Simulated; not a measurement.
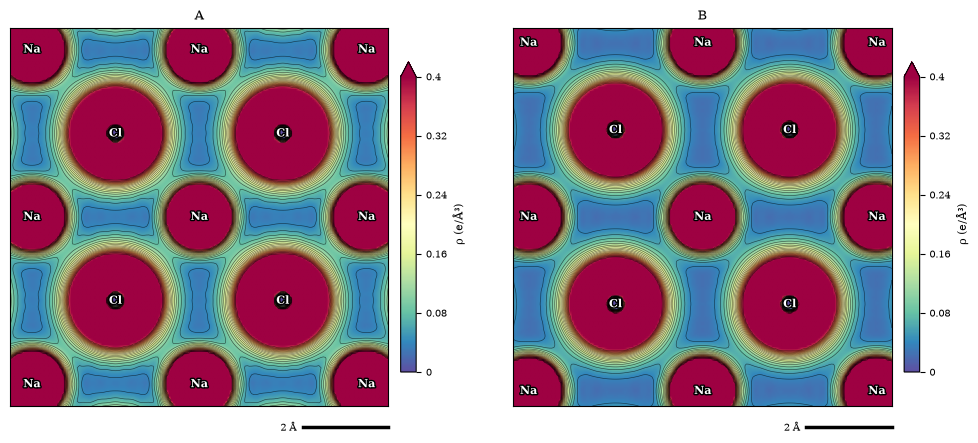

NaCl. The valence pseudo-density of two cells that differ in size, on the (101) plane of each (indices in the axes of the calculation cell), at one length scale and on one colour scale; one has 21.2 and the other 23.9 Å³ an atom.

Level of theory: DFT HSE06, scalar-relativistic, plane waves, PAW.

The density is the valence pseudo-density of a PAW calculation; it isn't the true density close to the nuclei.

### Which panel shows the smaller cell, and what does the compression change?

Panel A is the smaller cell, by 11 % in volume. From the larger cell to the smaller, the shortest Na–Cl contact goes from 2.88 to 2.77 Å, and the density at its midpoint from 0.12 to 0.15 e/Å³; the pressure goes from −1.3 to 1.8 GPa; the Kohn–Sham gap goes from 6.2 eV to 6.7 eV.

Of two timed runs behind this (HSE06 single point; inputs of 2 atoms), the shorter took 2.2 s of wall time and the longer 2.4 s, on 4 threads of Intel Xeon 6975P-C (Granite Rapids). The hosts were shared, and the program was a development build.
